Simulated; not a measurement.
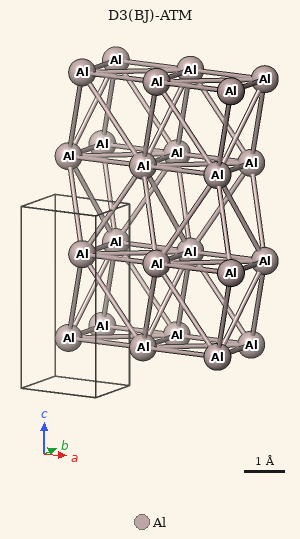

A crystal of Al (set up in P6_3/mmc), relaxed (cell and atoms) with several dispersion corrections. The picture shows the result with D3(BJ)-ATM. Style: ball-and-stick. Shown: the cell of the calculation, repeated 3 × 2 × 2 with one cell outlined, slightly off an axis.

Computed with an electronic-structure code: PBEsol, built-in PAW. (plane-wave cutoff 420 eV; k-point mesh 11 × 11 × 6; occupations fermi-dirac; smearing width 0.05 eV; no spin polarisation; cell and atoms relaxed; force threshold 0.01 eV/Å)

```json
{"dispersion correction": "D3(BJ)-ATM", "volume (Å³/atom)": "15.753", "a (Å)": "2.802", "c (Å)": "4.632"}
{"dispersion correction": "D3(BJ)", "volume (Å³/atom)": "15.689", "a (Å)": "2.799", "c (Å)": "4.626"}
{"dispersion correction": "D4", "volume (Å³/atom)": "?", "a (Å)": "?", "c (Å)": "?"}
{"dispersion correction": "none", "volume (Å³/atom)": "16.318", "a (Å)": "2.835", "c (Å)": "4.688"}
```

Q: Fill in the missing row.

A: With D4 the volume falls between D3(BJ)-ATM (15.753) and none (16.318). The calculation gives 15.942 Å³/atom (a = 2.813 Å, c = 4.651 Å). In order of volume: D3(BJ) < D3(BJ)-ATM < D4 < none; the spread is 4.0 %.

Timing: 4 timed runs behind this (inputs of 2 atoms) took 3.8 to 4.4 s of wall time each, on 2 threads of AMD EPYC 7R43 (Zen 3). Among them: PBEsol cell relaxation, 3.8 s; PBEsol+D3(BJ) cell relaxation, 4 s; PBEsol+D4 cell relaxation, 4.4 s. This isn't a like-for-like benchmark. The hosts were shared with other jobs. The program was a development build.
